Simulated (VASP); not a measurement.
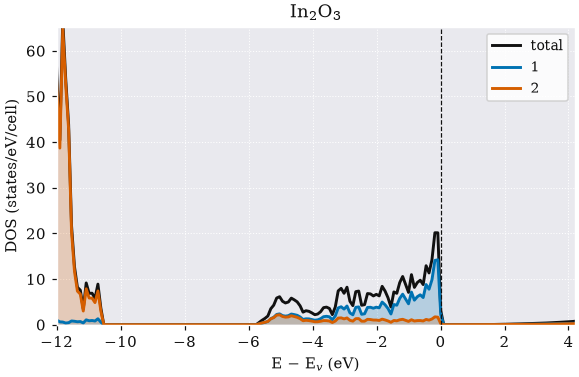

Density of states. Energies are counted from the top of the valence band. The partial curves are projected inside the PAW spheres; the rest of the total lies in parts that aren't drawn and between the spheres.

The material is corundum-type In₂O₃, space group R-3c, 10 atoms in the primitive cell; a = 5.487 Å, c = 14.510 Å (hexagonal axes).

VASP 6.6.1; PBEsol, VASP PAW PBE potentials, release 64 (In_d, O), no spin polarisation, no spin-orbit coupling, 5×5×5 k mesh in the self-consistent step, 520 eV cutoff.

> Assign each number in the legend. The candidates: In, O.

1 is O; 2 is In.

> Metal or insulator, going by the density of states?

There is a gap; over the k points computed it is 1.20 eV.

The density of states was taken on a 8×8×8 mesh with the tetrahedron method. The PAW data sets were made with another functional. LDA, GGA and most meta-GGA functionals understate gaps. The usual form of In2O3 is bixbyite.

The VASP run behind this (10 atoms in its input) needed 7.2 min (wall time) on one MPI rank of AMD EPYC 9R14 (Zen 4). The command was `mpirun -np 1 vasp_std > vasp.out`. The host was shared with other jobs.
